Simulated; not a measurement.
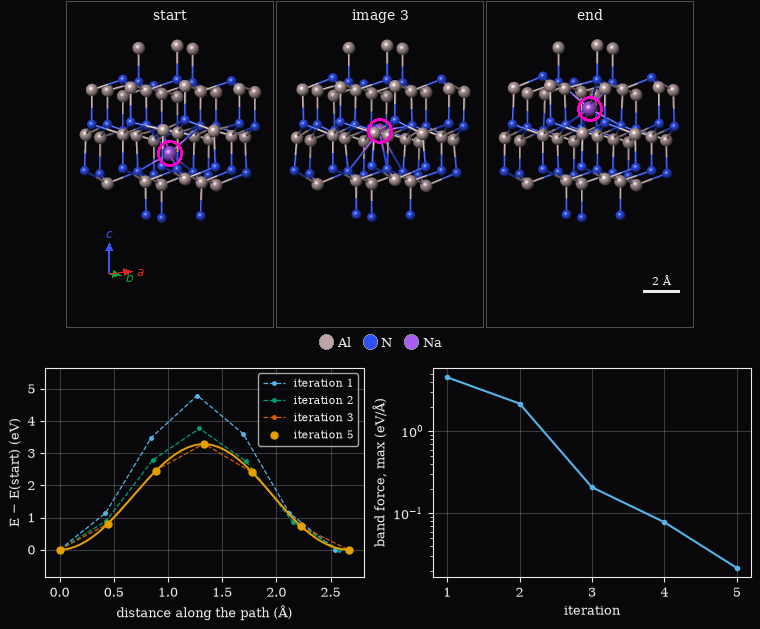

A search for the minimum-energy path of a defect cell of composition NaAl16N16 (cell charge +1) (33 atoms in the cell) by the nudged elastic band. Images are numbered from 0 (start) to 6 (end). The plot follows the band through its iterations. The picture is a ball-and-stick view of the atoms within 5.5 Å of the middle of the path, seen from a free direction. The moving atom is ringed, with any periodic copies. Bonds to atoms that aren't drawn are left out.

Theory: DFT PBE, scalar-relativistic, plane waves, PAW. Settings: plane-wave cutoff 420 eV; k-point mesh 2 × 2 × 2; Gaussian smearing 0.02 eV; 5 movable images; climbing image.

> Judge this run.

The run is converged, with reservations. The band converged in 5 iterations. The largest component of the band force went from 4.5 to 0.022 eV/Å. The climbing image converged on the top of the path. Its curvatures weren't checked. The first iteration put the highest image at 4.79 eV. The barrier is about 3.28 eV in both directions, with image 3 at the top; the ends have the same energy.

Limits of the set-up: the periodic images lie only 6.3 Å apart, so the values are limited by the cell's size; the cell is charged, on a uniform background, and energies carry no finite-size correction.

Cost: 2.9 min on 4 threads of Arm Neoverse V1, with other jobs on the host, peak memory 2.1 GiB.
